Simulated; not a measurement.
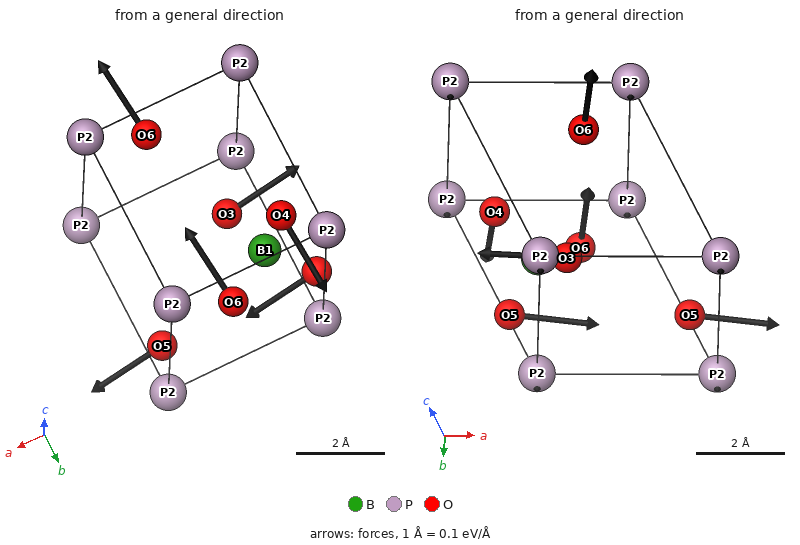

Spheres-only drawing of the structure, looking from two general directions. Lines trace the edges of the cell (the run's own, in a reduced setting). The arrows are the computed forces on the atoms.

System: BPO4. Results below were computed with an electronic-structure code, DFT, HSE06, plane waves, PAW; the settings were a 420 eV plane-wave basis, k-points about 0.35 Å⁻¹ apart, no spin polarisation.

Are the atoms in equilibrium?

Answer. No. The atoms still feel forces of up to about 0.18 eV/Å, above a usual threshold of 0.01 to 0.03 eV/Å.

Which atom feels the largest force?

Answer. All O atoms, about 0.18 eV/Å.

Provenance: a structure based on an entry of the Crystallography Open Database. The cell was then strained or its atoms displaced on purpose. It was run through an electronic-structure code as a DFT input.

The HSE06 single point behind this (6 atoms in its input) took 1.7 min of wall time on 4 threads of Arm Neoverse V1, with a peak memory of 2.5 GiB. The host was shared with other jobs. The program was a development build.
